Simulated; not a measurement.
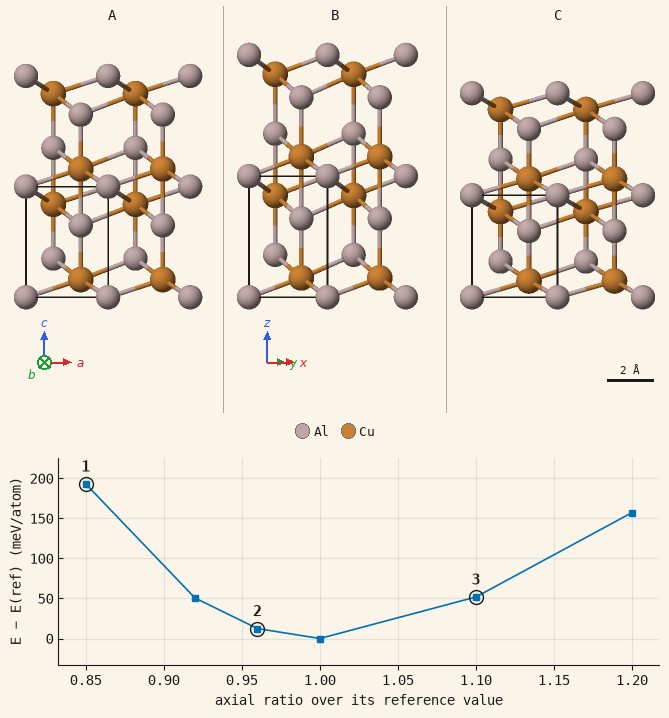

Energy scan for solid Al$_{3}$Cu$_{2}$ (P-3m1), in which the ratio of the cell's length along z to its lengths across, counted as 1 for the reference, is changed at fixed volume (a c/a path), with the atoms kept at their fractional coordinates. x, y and z are the Cartesian axes of the input. The frames are shuffled; the numbered points of the plot belong to them. A ball-and-stick model of the cell of the calculation, repeated 2 × 2 × 2 with one cell outlined, seen along the b axis.

Method: DFT r2SCAN, scalar-relativistic, plane waves, PAW. (plane-wave cutoff 500 eV; k-point mesh 18 × 18 × 10; occupations gaussian; smearing width 0.15 eV; no spin polarisation). Energies (free energies at the smearing named) are counted from the relaxed crystal.

Q: Match the frames to the points.

A: Point 1 is frame C (the relative ratio 0.85, 193.0 meV/atom); 2 is frame A (the relative ratio 0.96, 12.4 meV/atom); 3 is frame B (the relative ratio 1.10, 51.9 meV/atom). The lowest computed point lies at the relative ratio 1.00 (0.0 meV/atom). The end points stand at 193.0 meV/atom (0.85) and 157.3 meV/atom (1.20). The distortion keeps the space group P-3m1. At the relative ratio 1.20 the cell of the drawing goes a 4.102 → 3.860 Å, b 4.102 → 3.860 Å, c 4.990 → 5.635 Å.

Run times: 6 of the runs behind this (r2SCAN single point; inputs of 5 atoms) took 2.4 to 3 min of wall time each (median 2.7 min), on one thread of Intel Xeon at 2.5 GHz (Skylake/Cascade Lake). Launch command: `dft run input.yaml --threads 1 --pin off --max-ram 2560MiB --backend cpu --events-out ev --progress --plain --runs-dir out`. The hosts were shared with other jobs. The program was a development build.
